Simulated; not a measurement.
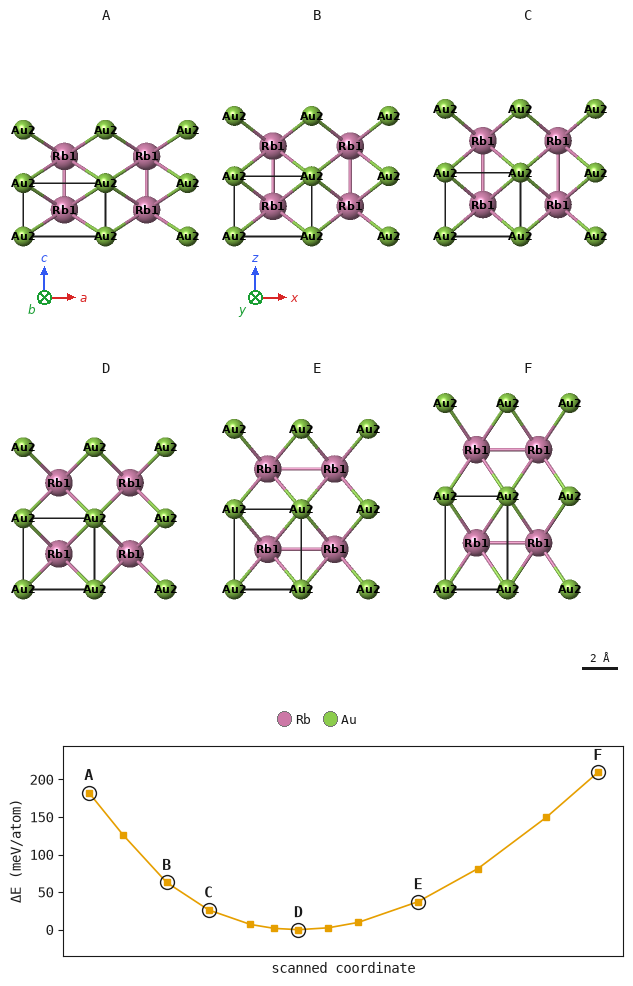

Frames of a one-coordinate scan of crystalline RbAu (Pm-3m). x, y and z are the Cartesian axes of the input. The picture is a ball-and-stick view of the cell of the calculation, repeated 2 × 1 × 2 with one cell outlined, seen along the b axis.

Theory: DFT r2SCAN, scalar-relativistic, plane waves, PAW. Settings: plane-wave cutoff 500 eV; k-point mesh 10 × 10 × 10; occupations gaussian; smearing width 0.05 eV; no spin polarisation. Energies (free energies at the smearing named) are counted from the cell as listed in its source, which wasn't relaxed.

Question: Which coordinate changes from frame to frame?

Answer: The ratio of the cell's length along z to its lengths across, counted as 1 for the reference, is changed at fixed volume (a tetragonal or Bain path), with the atoms kept at their fractional coordinates. In the frames the relative ratio is 0.65 (A), 0.78 (B), 0.85 (C), 1.00 (D), 1.20 (E), 1.50 (F). Of the computed points the lowest is at the relative ratio 1.00, 0.0 meV/atom. The end points stand at 182.6 meV/atom (0.65) and 209.3 meV/atom (1.50). The distortion takes the space group from Pm-3m to P4/mmm. At the relative ratio 1.50 the cell of the drawing goes a 4.098 → 3.580 Å, b 4.098 → 3.580 Å, c 4.098 → 5.370 Å. The band gap on the mesh, 0.53 eV in the reference, closes at 0.65, 0.707, 0.78, 1.20, 1.30, 1.414, 1.50.

Timing: 12 of the runs behind this (r2SCAN single point; inputs of 2 atoms) needed 17 to 26 s of wall time each (median 20 s), on one thread of Arm Neoverse V2. Launch command: `dft run input.yaml --threads 1 --pin off --max-ram 2560MiB --backend cpu --events-out ev --progress --plain --runs-dir out`. The hosts were shared with other jobs. The program was a development build.
